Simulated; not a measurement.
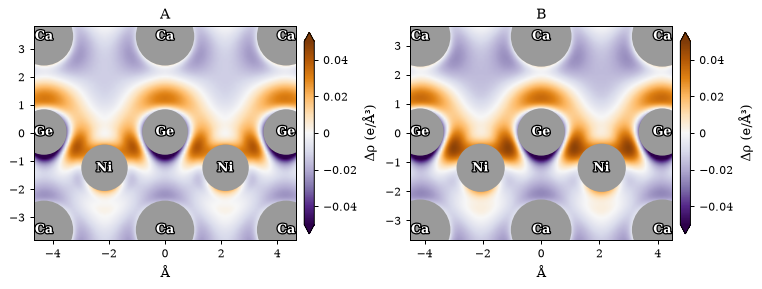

CaNiGe: deformation density on the (100) plane of the conventional cell at two volumes, with the same fractional coordinates and one colour scale. Grey discs cover the cores.

Space group P4/nmm; computed without spin polarisation. The cell comes from a database of computed structures, not from a measurement.

Computed with DFT PBE, scalar-relativistic, plane waves, PAW.

> How do the two volumes compare, and how does the bonding charge respond?

A is the larger cell: A has 112 % of the volume of B.
- From B to A, Ge–Ni goes from 2.41 to 2.51 Å, and Δρ at its midpoint from +0.05 to +0.04 e/Å³.
- From B to A, Ca–Ni goes from 2.97 to 3.09 Å, and Δρ at its midpoint stays at −0.010 e/Å³.
- The pressure is 1.9 GPa in B and −5.7 GPa in A.
- The rearranged charge is 0.15 e an atom in B and 0.16 e in A.
- The scaled cell isn't relaxed: forces reach 0.4 eV/Å.

Run times: 64 s (base cell) and 61 s (scaled cell), on 2 threads of Arm Neoverse N1, with other jobs on the host.
